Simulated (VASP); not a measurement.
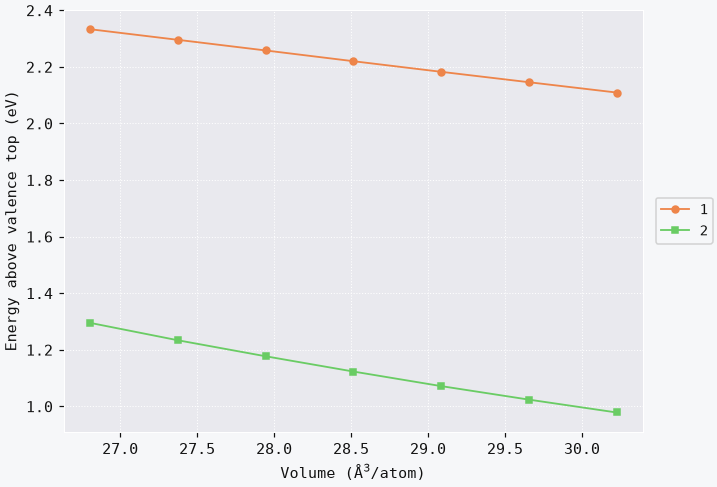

Lowest conduction level at each named k point, counted from the valence-band top at Γ. The curves are numbered.

System: wurtzite CuI, space group P6_3mc (No. 186), 4 atoms in the cell. The cell is scaled at fixed shape and fractional positions. At 28.51 Å³/atom, a = 4.310 Å, c = 7.090 Å (hexagonal axes). Level of theory: PBE, VASP PAW PBE potentials, release 64 (I, Cu), no spin polarisation, no spin-orbit coupling, 7×7×4 k mesh, 520 eV cutoff, Fermi-Dirac smearing of 0.05 eV; code VASP.

Q: Which curve belongs to which k point: A and Γ?

A: 1 is A; 2 is Γ. Γ falls by 0.32 eV and A falls by 0.22 eV.

Q: Which of these conduction levels is lowest, and does that change?

A: The lowest is the one at Γ, over the whole range, so among these points the gap stays direct.

Spin-orbit coupling is left out, which matters for I. LDA, GGA and most meta-GGA functionals understate gaps. The usual form of CuI is zincblende.

Wall-clock times with 4 atoms in the input: PBE single point, 54 s; PBE equation of state (6 runs), 48 to 87 s each. They ran on one MPI rank of Intel Xeon Platinum 8559C (Emerald Rapids). The times give a sense of scale, and aren't a controlled comparison. The hosts were shared with other jobs, which can slow a run.
